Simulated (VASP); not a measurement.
**Energy of HgTe along an even scaling of the cell**

System: HgTe (2 atoms in the cell).
Method: Kohn-Sham DFT of a periodic cell, PBE, VASP PAW PBE potentials, recommended, no spin polarisation (VASP 6.6.1).

The 7 runs differ only in the geometry, by an even scaling of the cell at fixed fractional positions. The structure derives from an entry of the Crystallography Open Database.

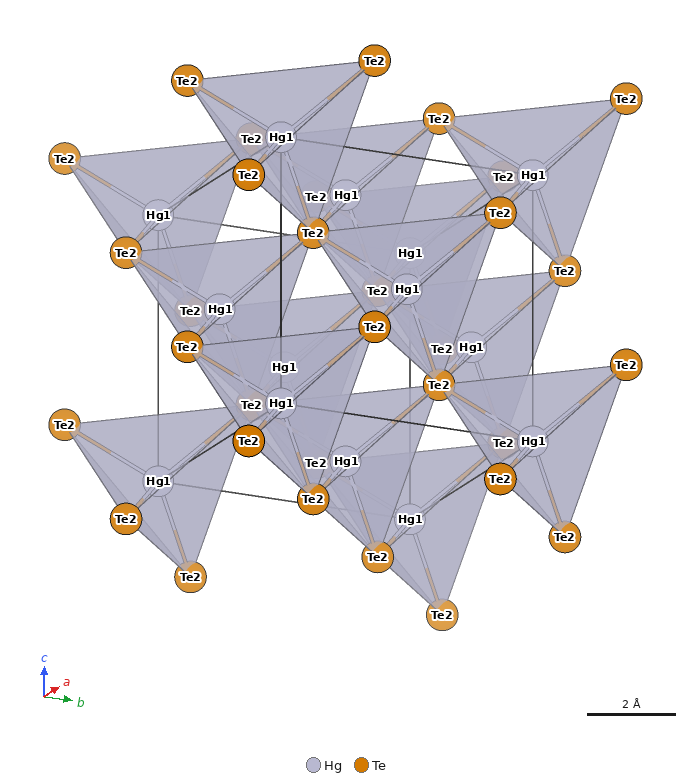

Figure 1. The structure of run 4 (polyhedral view of the cell 4 times as large as that of the calculation, set on its symmetry axes, seen at an oblique angle; polyhedra are completed across the faces of the cell; atoms are numbered from 1 in the order of the input).

### INCAR of run 4
```
PREC = Accurate
ENCUT = 520
EDIFF = 1E-7
ISMEAR = -1
SIGMA = 0.05
LREAL = False
LASPH = True
NELM = 60
ALGO = Normal
ISIF = 2
LWAVE = False
LCHARG = False
GGA = PE
NBANDS = 16
```

### KPOINTS of run 4
```
regular mesh
0
Gamma
  7 7 7
```

### POSCAR of run 4
```
HgTe
1.0
    0.0000000000      3.2145000000      3.2145000000
    3.2145000000      0.0000000000      3.2145000000
    3.2145000000      3.2145000000      0.0000000000
Hg Te
1 1
Direct
    0.0000000000      0.0000000000      0.0000000000
    0.7500000000      0.7500000000      0.7500000000
```

Command:
```bash
cat potpaw_PBE.64/Hg/POTCAR potpaw_PBE.64/Te/POTCAR > POTCAR
mpirun -np 1 vasp_std > vasp.out
```

Lattice vectors (Å) and fractional positions of run 4:
```
   0.000000    3.214500    3.214500
   3.214500    0.000000    3.214500
   3.214500    3.214500    0.000000
Hg  0.000000  0.000000  0.000000
Te  0.750000  0.750000  0.750000
```

Run 3 has the same physical settings and fractional positions; its lattice vectors (Å) are:
```
   0.000000    3.192926    3.192926
   3.192926    0.000000    3.192926
   3.192926    3.192926    0.000000
```

### Results, with one run withheld

| run | volume per atom (Å³) | free energy per atom, from the lowest run given (meV) | pressure (GPa) |
| --- | --- | --- | --- |
| 1 | 31.223 | 121.25 | 8.70 |
| 2 | 31.887 | 88.20 | 7.19 |
| 3 | 32.551 | ? | ? |
| 4 | 33.215 | 39.20 | 4.64 |
| 5 | 33.880 | 22.06 | 3.57 |
| 6 | 34.544 | 9.15 | 2.60 |
| 7 | 35.208 | 0.00 | 1.74 |

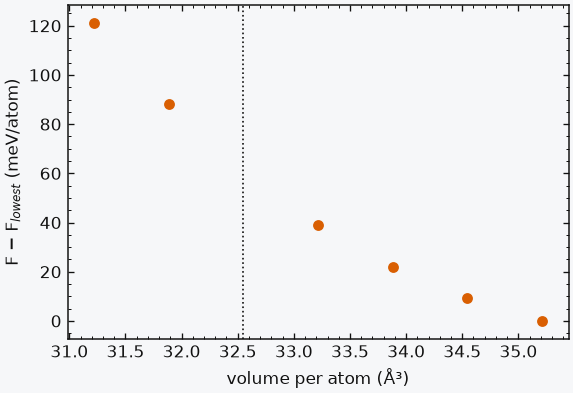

Figure 2. Free energy per atom of the runs given; the dotted line marks run 3.

What should run 3 give?

A cubic polynomial in V^(−2/3) (the Birch–Murnaghan form), fitted to the 6 runs given, misses them by at most 0.01 meV per atom. With x = V^(−2/3) − 0.09666 Å⁻², it reads F = 37.45 + 14754 x + 1.2197e+06 x² + 7.1375e+06 x³ (meV per atom). At run 3 it gives 61.06 meV per atom, and the run itself gives 61.06. The slope of the fit gives a pressure −dF/dV of 5.89 GPa there, and the run prints 5.85 GPa. The fit has no minimum inside this range.

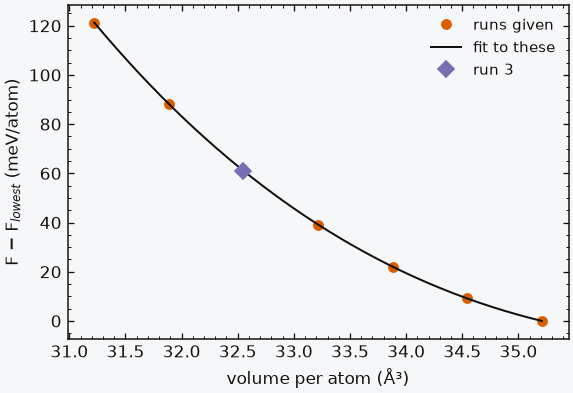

Figure 3. The fit and the withheld run.

### OSZICAR and lines of OUTCAR (run 3)
```
N       E                     dE             d eps       ncg     rms          rms(c)
DAV:   1     0.105541106204E+03    0.10554E+03   -0.82756E+03   656   0.983E+02
DAV:   2    -0.653334472581E-01   -0.10561E+03   -0.98414E+02   744   0.230E+02
DAV:   3    -0.369249385255E+01   -0.36272E+01   -0.36180E+01   768   0.437E+01
DAV:   4    -0.372712775172E+01   -0.34634E-01   -0.34631E-01   944   0.390E+00
DAV:   5    -0.372749792187E+01   -0.37017E-03   -0.37015E-03   816   0.284E-01    0.833E+00
DAV:   6    -0.351763367687E+01    0.20986E+00   -0.40588E-01   744   0.883E+00    0.651E+00
DAV:   7    -0.350894883310E+01    0.86848E-02   -0.10680E-01   712   0.228E+00    0.226E+00
DAV:   8    -0.350800024872E+01    0.94858E-03   -0.12157E-02   712   0.129E+00    0.589E-01
DAV:   9    -0.350801595336E+01   -0.15705E-04   -0.74211E-04   800   0.317E-01    0.150E-01
DAV:  10    -0.350804626128E+01   -0.30308E-04   -0.87515E-05   760   0.815E-02    0.526E-02
DAV:  11    -0.350806240651E+01   -0.16145E-04   -0.40583E-05   760   0.514E-02    0.466E-02
DAV:  12    -0.350805987717E+01    0.25293E-05   -0.50024E-06   696   0.219E-02    0.221E-02
DAV:  13    -0.350805960198E+01    0.27519E-06   -0.97924E-07   832   0.515E-03    0.515E-03
DAV:  14    -0.350805949603E+01    0.10595E-06   -0.30217E-07   704   0.545E-03    0.532E-03
DAV:  15    -0.350805952641E+01   -0.30375E-07   -0.37005E-08   384   0.168E-03
   1 F= -.35080595E+01 E0= -.35077261E+01  d E =-.666809E-03
[... from OUTCAR:]
  free energy    TOTEN  =        -3.50805953 eV
  energy without entropy =       -3.50739272  energy(sigma->0) =       -3.50772612
 E-fermi :   3.5370     XC(G=0):  -8.9104     alpha+bet : -7.9071
  free  energy   TOTEN  =        -3.5080595264 eV
  energy  without entropy=       -3.5073927173  energy(sigma->0) =       -3.50772612
```

Notes: Spin–orbit coupling is left out, which matters for Hg.

Wall time of the runs with 2 atoms in the input: PBE single point, 16 s; PBE equation of state (6 runs), 15 to 18 s each. They ran on one MPI rank of Intel Xeon Platinum 8559C (Emerald Rapids). The times give a sense of scale, and aren't a controlled comparison. The hosts were shared, so the times are rough.
